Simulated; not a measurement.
# Geometry relaxation, with input and output: Al (part 2 of 2)

Al (3 atoms in the cell); DFT LDA, scalar-relativistic, plane waves, PAW, no spin polarisation; cutoff 420 eV, 9×9×14 k-mesh, Gaussian smearing of 0.1 eV. The structure derives from a Materials Project entry. It belongs to a series of runs on one base structure; here: film's bulk on the substrate's plane, third vector and atoms relaxed.

Geometry of the input (Å; fractional positions):
```
4.5320  0.0000  0.0000
-2.2660  3.9248  0.0000
-1.5107  0.0000  2.5128
Al 0.3333  0.6667  0.0000
Al 0.0000  0.0000  0.0000
Al 0.6667  0.3333  0.0000
```

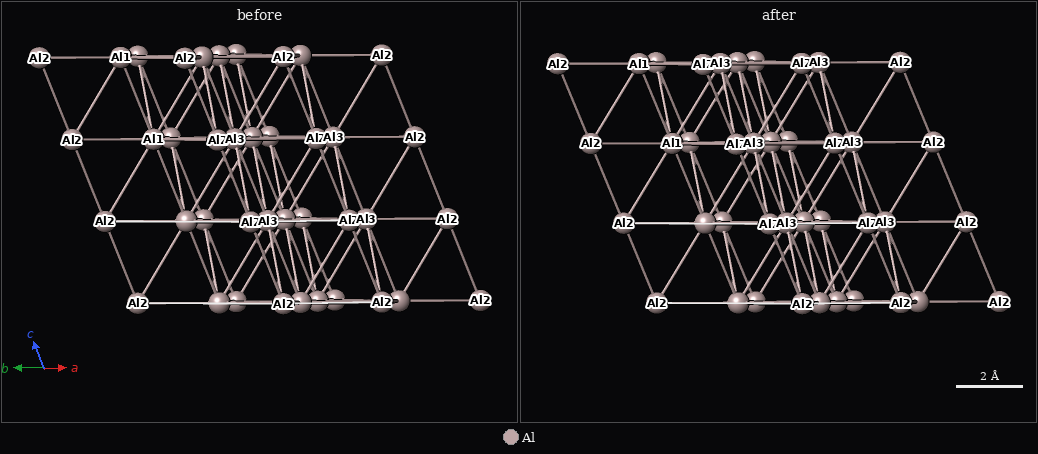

*Before (left) and after (right) the relaxation, at one scale (ball-and-stick view of the cell of the calculation, repeated 2 × 1 × 3, seen at an oblique angle).*

The energy falls by 5.4 meV per atom in 3 geometry steps. All forces vanish by symmetry, so only the cell relaxes. The pressure goes from 9.60 to 11.84 GPa. No atom moves by more than 0.005 Å relative to the cell. The drawn cell changes as follows: a = b stay at 4.532 Å, c 2.932 → 2.883 Å (−1.7 %), α 75.1° → 74.6°, β 121.0° → 122.0°; the volume changes by −2.7 %. Among the contacts that change: Al1–Al2 2.932 → 2.868 Å, Al1–Al1 2.932 → 2.883 Å. The space group (tolerance 0.01 Å) goes from R-3m (No. 166) to C2/m (No. 12). A last SCF at the same geometry on a re-selected plane-wave basis shifts the energy by +0.1 meV per atom. (Atoms are counted from 1 in the order of the input.)

```
basis re-selected at this cell: Δ(F+E_penalty+E_count) = +3.985e-4 eV, ΔP = -0.018 GPa vs the last step (what re-selecting the basis moved, of the pressure what is left beyond the Pulay correction that the steps carried, after the strain that the cell walked since its last selection, with what the two solves' SCF thresholds leave and, on support functions, any second-order correction that the steps lacked; it is no measure of the basis error at this ecutwfc). This SCF's stress stands 3.51e-2 GPa from its target on what of the cell is left free (relax.cell.stress_tol is 1.00e-1 GPa) and its largest allowed force component is 3.98e-24 eV/Å (relax.f_tol is 1.00e-2 eV/Å): within both
SCF converged after 3 iterations
Free energy (F): -1538.338984 eV
Harris-Foulkes:  -1538.338984 eV  (|F-HF|=5.23e-12)
Internal energy: -1538.335117 eV  (E = F + TS)
E sigma→0 (E₀):  -1538.337051 eV
Entropy (-TS):   -0.003867 eV (-1.289 meV/atom)
Fermi energy:    9.085125 eV
--- Per-component energies (eV) ---
  E_band       = 39.080928
  E_kinetic    = 75.233865
  E_local      = 32.562011  (includes V_loc(G=0)·N_el)
  E_nonlocal   = 34.315792
  E_hartree    = 0.595775
  E_xc         = -120.853946
  E_vxc        = -91.424558  (∫ρ·V_xc dr)
  E_paw        = -1330.727191  (= ΣΔE_a)
  E_vpaw       = -12.797720  (= ΣTr[D̂ρ^β])
  E_aug_tail   = -0.000013  (compensation charges beyond the density's cutoff)
  E_ewald      = -229.628561
  E_core_change = 0.167150  (= ΣΔE_core)
  E_smearing   = -0.003867  (= −TS)
  E_closure    = 0.000000  (closes the sum)
  Σ components = -1538.338984   (vs F -1538.338984, Δ=0.00e0)
--- Forces (eV/Å), atoms counted from 1 ---
  atom   1  Al     0.00000000     0.00000000     0.00000000
  atom   2  Al     0.00000000     0.00000000     0.00000000
  atom   3  Al    -0.00000000     0.00000000    -0.00000000
  max |Σ_I F_I| component: 5.98e-24 eV/Å
--- Stress (GPa, compression-positive) ---
       17.573371       0.000000      -0.071998
        0.000000      17.984405       0.000000
       -0.071998       0.000000      -0.033838
  P = ⅓ Tr σ = 11.8413 GPa (118.413 kbar)
--- Band table (eV; the first three rows and the last of 320) ---
  k-point 0: bands = ["-2.8832", "6.2136", "6.2136", "8.1487", "8.1487", "10.2252", "10.2252", "15.7223", "15.7223"]
  k-point 1: bands = ["-2.7576", "6.3029", "6.3029", "7.8023", "7.8023", "10.8167", "10.8167", "14.5367", "14.5367"]
  k-point 2: bands = ["-2.3815", "6.4991", "6.4991", "7.3392", "7.3392", "12.0669", "12.0669", "12.9061", "12.9061"]
  k-point 319: bands = ["-1.3231", "3.2038", "3.2038", "7.8254", "7.8254", "14.3591", "14.3591", "16.6640", "17.7987"]
--- Relaxed structure (4 steps of the walk, 4 accepted, 1 SCFs on fresh bases) ---
  F+E_penalty+E_count = -1538.33898390 eV   max|allowed force component| = 3.984e-24 eV/Å   (the final SCF, on the basis selected at the relaxed cell)
  cell:  # Å, volume = 43.4709 Å³
    - [4.531948245653076, -7.810096345134794e-16, -0.017035609983717774]
    - [-2.265974122826539, 3.9248100381, 0.008517804991858892]
    - [-1.5200949778077375, 2.6415579877682507e-16, 2.449678293395209]
  atoms:
    - { symbol: Al, position: [0.33333333333333326, 0.6666666666666666, 5.160450089657788e-19] }
    - { symbol: Al, position: [1.0948151616456795e-36, 2.8965316453351656e-36, -1.06035198306571e-36] }
    - { symbol: Al, position: [0.6666666666666665, 0.3333333333333333, -4.336808689942018e-19] }
```

**Trajectory as extended XYZ (Å, eV, eV/Å), 5 frames, from step=1 to step=5**
```
3
Lattice="4.5320 0.0000 0.0000 -2.2660 3.9248 0.0000 -1.5107 0.0000 2.5128" Properties=species:S:1:pos:R:3:forces:R:3 step=1 energy=-1538.32304 pressure_GPa=9.60
Al    0.0000    2.6165    0.0000    0.0000   0.0000   0.0000
Al    0.0000    0.0000    0.0000    0.0000   0.0000   0.0000
Al    2.2660    1.3083    0.0000    0.0000   0.0000   0.0000
3
Lattice="4.5320 0.0000 -0.0111 -2.2660 3.9248 0.0055 -1.5168 0.0000 2.4464" Properties=species:S:1:pos:R:3:forces:R:3 step=2 energy=-1538.33931 pressure_GPa=11.91
Al    0.0000    2.6165    0.0000    0.0000   0.0000   0.0000
Al    0.0000    0.0000    0.0000    0.0000   0.0000   0.0000
Al    2.2660    1.3083   -0.0055    0.0000   0.0000   0.0000
3
Lattice="4.5319 0.0000 -0.0192 -2.2660 3.9248 0.0096 -1.5213 0.0000 2.4511" Properties=species:S:1:pos:R:3:forces:R:3 step=3 energy=-1538.33937 pressure_GPa=11.83
Al    0.0000    2.6165    0.0000    0.0000   0.0000   0.0000
Al    0.0000    0.0000    0.0000    0.0000   0.0000   0.0000
Al    2.2660    1.3083   -0.0096    0.0000   0.0000   0.0000
3
Lattice="4.5319 0.0000 -0.0170 -2.2660 3.9248 0.0085 -1.5201 0.0000 2.4497" Properties=species:S:1:pos:R:3:forces:R:3 step=4 energy=-1538.33938 pressure_GPa=11.86
Al    0.0000    2.6165    0.0000    0.0000   0.0000   0.0000
Al    0.0000    0.0000    0.0000    0.0000   0.0000   0.0000
Al    2.2660    1.3083   -0.0085    0.0000   0.0000   0.0000
3
Lattice="4.5319 0.0000 -0.0170 -2.2660 3.9248 0.0085 -1.5201 0.0000 2.4497" Properties=species:S:1:pos:R:3:forces:R:3 step=5 energy=-1538.33898 pressure_GPa=11.84
Al    0.0000    2.6165    0.0000    0.0000   0.0000   0.0000
Al    0.0000    0.0000    0.0000    0.0000   0.0000   0.0000
Al    2.2660    1.3083   -0.0085    0.0000   0.0000   0.0000
```

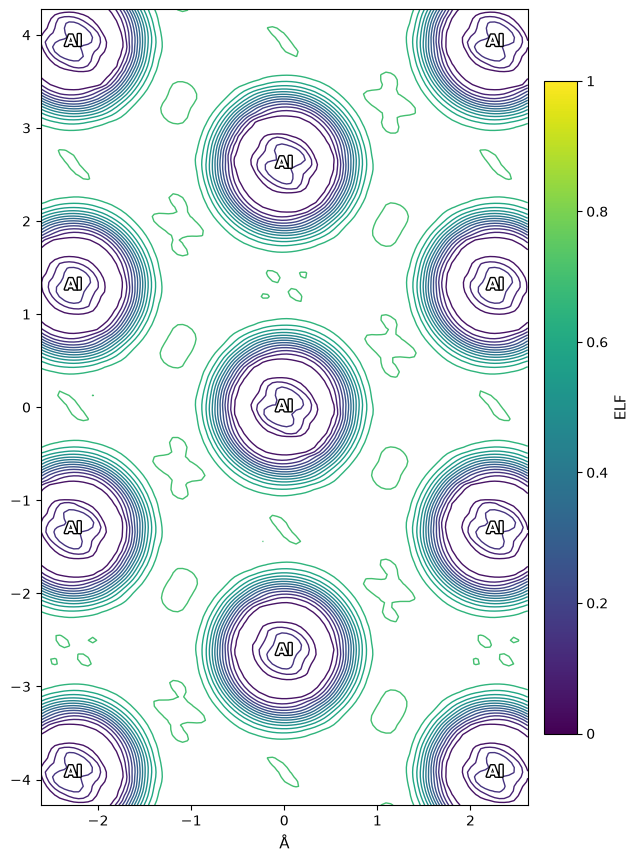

*ELF on the (001) plane of the calculation cell.*

The section cuts through Al sites. Al–Al (2.62 Å): the ELF peaks at about 0.70 between the atoms. In a PAW calculation such maps are meaningful between the atoms, not at the nuclei.

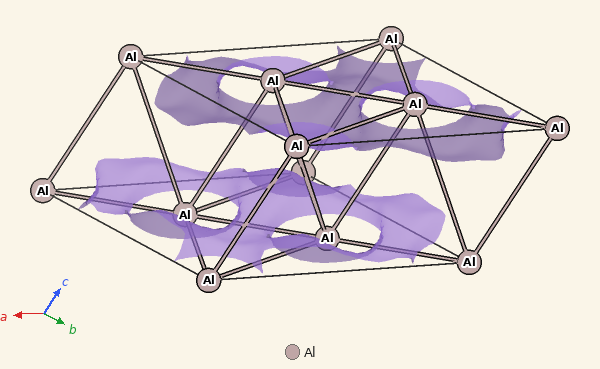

*Isosurface of the ELF at 0.65 (purple), seen at an oblique angle. Core shells and regions of very low density are left out. Sticks mark near contacts. The outline is the calculation cell.*

Values along some short contacts: Al–Al (2.62 Å): the ELF peaks at about 0.70 between the atoms.

**Results in brief**

- outcome: converged
- space group (tolerance 0.01 Å): R-3m (166) → C2/m (12)
- electrons treated: 9
- free energy: −1538.3390 eV
- Fermi energy: 9.085 eV
- gap on the k-point mesh: none (metallic)
- pressure: 11.84 GPa
- final volume: 43.47 Å³
- largest force (length of the vector) at the end: under 0.001 eV/Å
- final cell: a = 4.532 Å, b = 4.532 Å, c = 2.883 Å, α = 74.62°, β = 122.04°, γ = 120.00°
- wall time: 11 s (CPU time 37 s)
- peak memory: 0.5 GiB

Hardware: 4 threads of Intel Xeon Platinum 8488C (Sapphire Rapids). The host was shared, and the program was a development build.
